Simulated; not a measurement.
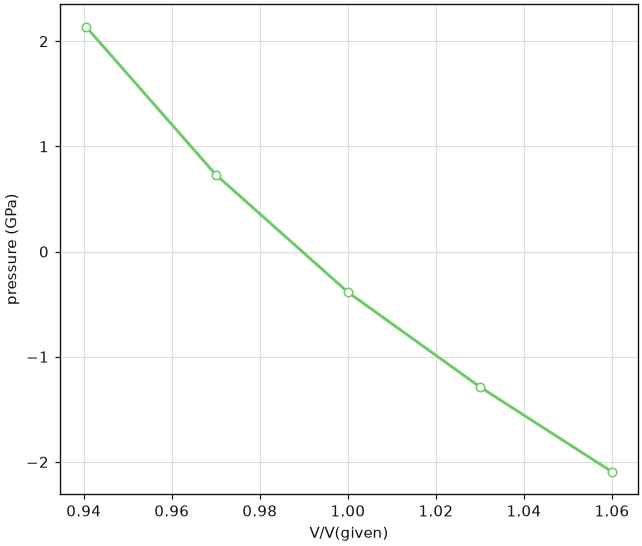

Caption: Pressure against V/V(given) for LiHg, space group Pm-3m (No. 221).

V(given) is 17.99 Å³/atom.

The pressure falls from 2.138 GPa at V/V(given) 0.941 to −2.094 GPa at 1.060, and changes sign near 0.990. The volume at zero pressure from a fit of the pressures is 17.8 Å³/atom. The bulk modulus from that fit is 36.9 GPa.

Method: periodic Kohn-Sham DFT of a crystal at fixed atoms, scaled to the stated factor times the given cell; pressure positive in compression. Level: r2SCAN, no spin-orbit coupling.

- method: frozen-core PAW
- relativity: scalar
- k mesh: 10×10×10
- occupations: Fermi–Dirac
- smearing width: 0.05 eV
- wave cutoff: 500 eV
- PAW set: soft_2

The given structure:
```
Li Hg
1.0
     3.30133    0.00000    0.00000
     0.00000    3.30133    0.00000
     0.00000    0.00000    3.30133
Li Hg
1 1
Direct
  0.50000 0.50000 0.50000
  0.00000 0.00000 0.00000
```

Note: PAW files made with PBE; no spin-orbit coupling on heavy atoms.

Run times: 5 timed runs behind this (inputs of 2 atoms) took 3.4 to 13 s of wall time each (median 3.7 s), on one thread of Intel Xeon 6975P-C (Granite Rapids). The hosts were shared, so the times are rough. The program was a development build.
